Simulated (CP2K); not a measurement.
# BeCo: 6 runs along one coordinate

System: BeCo (Pm-3m, 2 atoms in the cell).
Method: Kohn-Sham DFT of a periodic cell, PBE, GTH-PBE with UZH-TZVP basis, spin-polarised (CP2K 2026.2).

The 6 runs differ only in the geometry, by an even scaling of the cell at fixed fractional positions. The structure derives from an entry of the Crystallography Open Database.

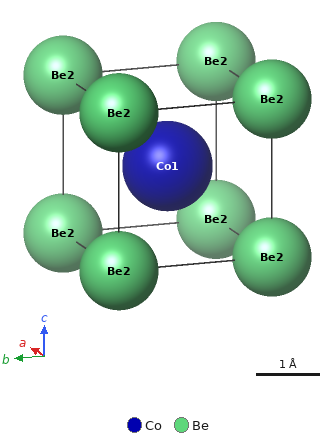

Figure 1. The structure of run 4 (spheres-only view of the cell of the calculation, seen at an oblique angle; atoms are numbered from 1 in the order of the input).

**Input of run 4**
```
&GLOBAL
  PROJECT beco_eos
  RUN_TYPE ENERGY_FORCE
  PRINT_LEVEL LOW
&END GLOBAL
&FORCE_EVAL
  METHOD QS
  STRESS_TENSOR ANALYTICAL
  &DFT
    BASIS_SET_FILE_NAME BASIS_MOLOPT_UZH
    POTENTIAL_FILE_NAME POTENTIAL_UZH
    UKS T
    MULTIPLICITY 4
    WFN_RESTART_FILE_NAME previous-RESTART.kp
    &MGRID
      CUTOFF 850
      REL_CUTOFF 60
      NGRIDS 4
    &END MGRID
    &QS
      METHOD GPW
      EPS_DEFAULT 1.0E-10
    &END QS
    &KPOINTS
      SCHEME MONKHORST-PACK 10 10 10
      GAMMA_CENTERED T
      SYMMETRY T
      SYMMETRY_BACKEND SPGLIB
    &END KPOINTS
    &SCF
      SCF_GUESS RESTART
      EPS_SCF 1.0E-6
      MAX_SCF 150
      ADDED_MOS 13 16
      CHOLESKY OFF
      EPS_EIGVAL 1.0E-7
      &DIAGONALIZATION ON
        ALGORITHM STANDARD
      &END DIAGONALIZATION
      &MIXING ON
        METHOD BROYDEN_MIXING
        ALPHA 0.2
        BETA 1.5
        NBUFFER 10
      &END MIXING
      &SMEAR ON
        METHOD FERMI_DIRAC
        ELECTRONIC_TEMPERATURE [K] 580.226
      &END SMEAR
    &END SCF
    &XC
      &XC_FUNCTIONAL
        &GGA_X_PBE
        &END GGA_X_PBE
        &GGA_C_PBE
        &END GGA_C_PBE
      &END XC_FUNCTIONAL
    &END XC
    &PRINT
      &KPOINTS ON
      &END KPOINTS
      &MULLIKEN ON
      &END MULLIKEN
      &MO ON
        ENERGIES T
        OCCUPATION_NUMBERS T
        &EACH
          QS_SCF 0
        &END EACH
        ADD_LAST NUMERIC
      &END MO
    &END PRINT
  &END DFT
  &SUBSYS
    &CELL
      A 2.6232587811 0.0000000000 0.0000000000
      B 0.0000000000 2.6232587811 0.0000000000
      C 0.0000000000 0.0000000000 2.6232587811
      PERIODIC XYZ
    &END CELL
    &COORD
      SCALED
      Co  0.5000000000 0.5000000000 0.5000000000
      Be  0.0000000000 0.0000000000 0.0000000000
    &END COORD
    &KIND Co
      BASIS_SET TZVP-MOLOPT-PBE-GTH-q17
      POTENTIAL GTH-PBE-q17
      MAGNETIZATION 2.0
    &END KIND
    &KIND Be
      BASIS_SET TZVP-MOLOPT-PBE-GTH-q4
      POTENTIAL GTH-PBE-q4
    &END KIND
    &PRINT
      &ATOMIC_COORDINATES ON
      &END ATOMIC_COORDINATES
      &CELL ON
      &END CELL
    &END PRINT
  &END SUBSYS
  &PRINT
    &FORCES ON
    &END FORCES
    &STRESS_TENSOR ON
    &END STRESS_TENSOR
  &END PRINT
&END FORCE_EVAL
```

Command:
```bash
OMP_NUM_THREADS=1 cp2k.psmp -i beco_eos.inp -o beco_eos.out
```

Run 3 differs from it as follows:
```diff
-      A 2.6232587811 0.0000000000 0.0000000000
-      B 0.0000000000 2.6232587811 0.0000000000
-      C 0.0000000000 0.0000000000 2.6232587811
+      A 2.5885095401 0.0000000000 0.0000000000
+      B 0.0000000000 2.5885095401 0.0000000000
+      C 0.0000000000 0.0000000000 2.5885095401
```

**Results, with one run withheld**

```csv
run,volume per atom (Å³),"free energy per atom, from the lowest run given (meV)",pressure (GPa)
1,8.318,11.65,11.73
2,8.495,1.45,6.83
3,8.672,?,?
4,9.026,0.00,−5.17
5,9.203,7.53,−8.40
6,9.380,18.45,−11.31
```

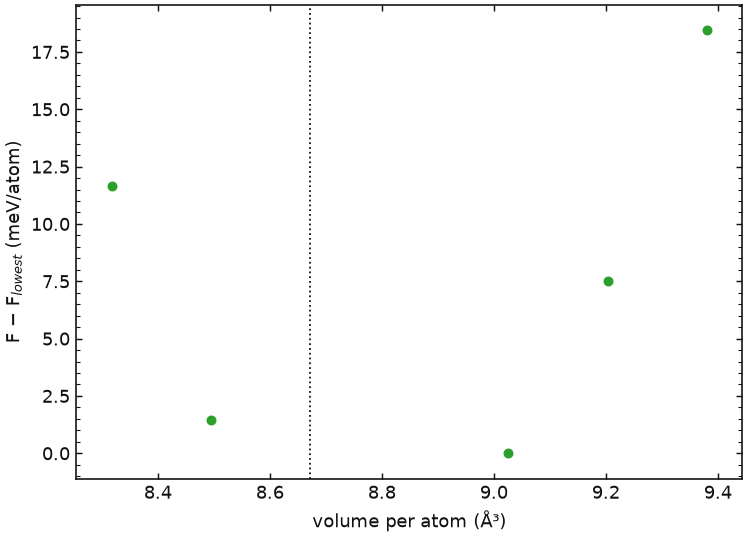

Figure 2. Free energy per atom of the runs given; the dotted line marks run 3.

Fit the runs given and predict run 3.

A cubic polynomial in V^(−2/3) (the Birch–Murnaghan form), fitted to the 5 runs given, misses them by at most 0.02 meV per atom. With x = V^(−2/3) − 0.23340 Å⁻², it reads F = −3.6264 − 736.96 x + 2.1698e+05 x² + 2.5055e+05 x³ (meV per atom). At run 3 it gives −3.53 meV per atom, and the run itself gives −3.62. The slope of the fit gives a pressure −dF/dV of 2.32 GPa there, and the run prints 2.42 GPa. The two needn't agree exactly: the fit is approximate, and the printed stress carries an error of its own. The fit has its minimum at 8.773 Å³ per atom, where V d²F/dV² gives 196 GPa: the bulk modulus at this level, since symmetry fixes the shape and the positions.

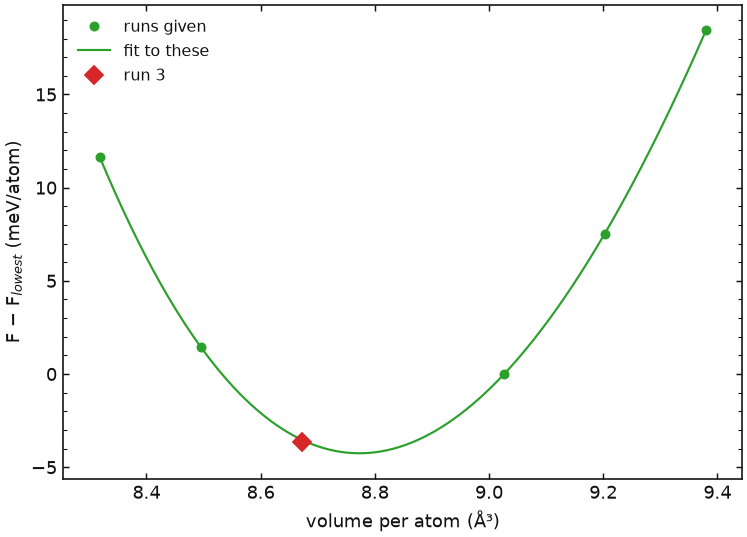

Figure 3. The fit and the withheld run.

**Some lines of the output (run 3)**
```
[...]
 CELL| Volume [angstrom^3]:                                            17.344002
 CELL_REF| Volume [angstrom^3]:                                        17.344002
                        Smear method:                                FERMI_DIRAC
  Step     Update method      Time    Convergence         Total energy    Change
  Fermi energy:                                                 0.42224382348904
  Total energy:                                              -160.04939392007978
  Total energy (extrapolated to T->0):                       -160.04913543105522
 MO| E(Fermi):            0.422244 a.u.         11.489839 eV
```

Cost: 6 timed runs behind this (PBE single point; inputs of 2 atoms) took 1.7 to 3.1 min of wall time each (median 2.2 min), on one thread of Arm Neoverse V1. The hosts were shared with other jobs.
